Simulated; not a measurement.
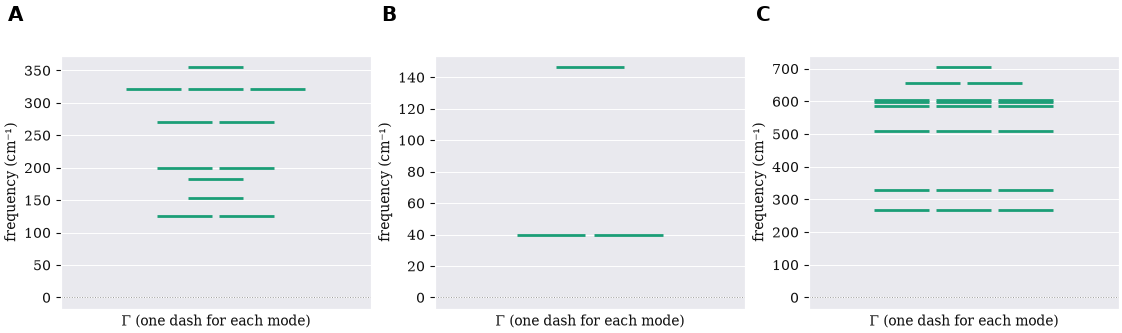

Each panel shows the zone-centre optical phonon frequencies (the three acoustic modes are left out) for one of these solids: Al₃Cu₂, P-3m1 (No. 164), 14.5 Å³/atom; Au, P6_3/mmc (No. 194), 17.0 Å³/atom; ScAl₃N₄, P-43m (No. 215), 11.4 Å³/atom.

Method: harmonic phonon frequencies at the zone centre with atoms at rest in the given cell, without the long-range term of polar modes, the three translations left out, imaginary frequencies are negative; plane waves with PAW datasets, Γ-centred k mesh. Level: PBEsol, no spin polarisation.

> Which panel belongs to which solid?

A is Al₃Cu₂ (modes from 125.5 to 355.1 cm⁻¹); B is Au (modes from 40.0 to 146.4 cm⁻¹); C is ScAl₃N₄ (modes from 267.2 to 704.9 cm⁻¹).

For Al₃Cu₂, limits of the calculation: metal sensitive to the k mesh.

For Au, limits of the calculation: metal sensitive to the k mesh.

Timing: 3 timed runs behind this (PBEsol phonon) took 84 s to 5.1 min of wall time each, on 1 to 2 threads of various AMD EPYC, Arm Neoverse and Intel Xeon processors. The hosts were shared, so the times are rough. The program was a development build.
